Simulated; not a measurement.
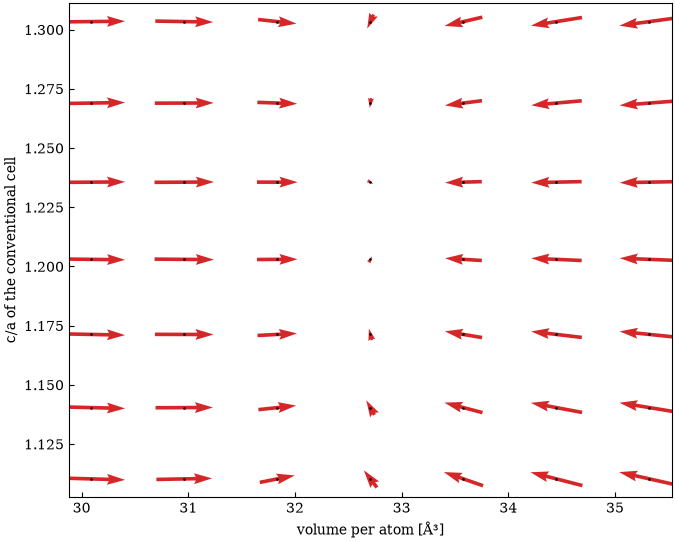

Te (R-3m, No. 166; 1 atom in the cell). The energy is mapped over volume and the cell's shape. The first coordinate is: volume per atom; the second: c/a of the conventional cell. Nothing is relaxed (symmetry fixes all fractional coordinates). The scan uses a 7 × 7 grid. Points are written as (first, second). Computed with DFT PBE, scalar-relativistic, plane waves, PAW. Settings: cutoff 420 eV, k-mesh 15×15×15, gaussian smearing 0.15 eV, no spin polarisation.

In the figure: dots at the grid points, arrows along the force (downhill), their lengths compressed.

The arrows alone are given. Where is the energy lowest?

The arrows converge at about (32.71 Å³, 1.224) (read from the interpolated surface).

The energy map of the same scan:

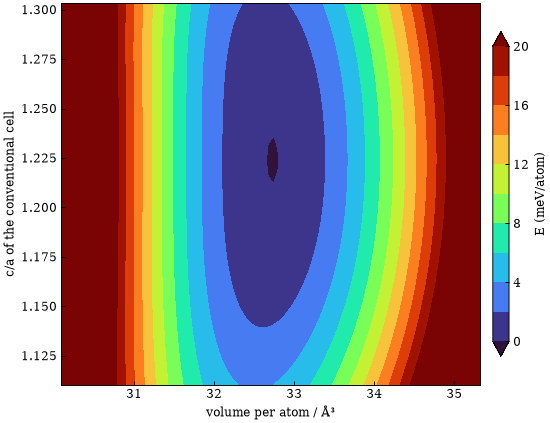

Energies are in meV/atom, from the lowest grid point; between grid points the surface is interpolated.

The run behind this took 5.4 min (wall time) on one thread of Arm Neoverse V2. The command was `dft run input.yaml --threads 1 --pin off --max-ram 2048MiB --backend cpu --events-out ev --progress --plain --runs-dir out`. The host was shared with other jobs. The program was a development build.
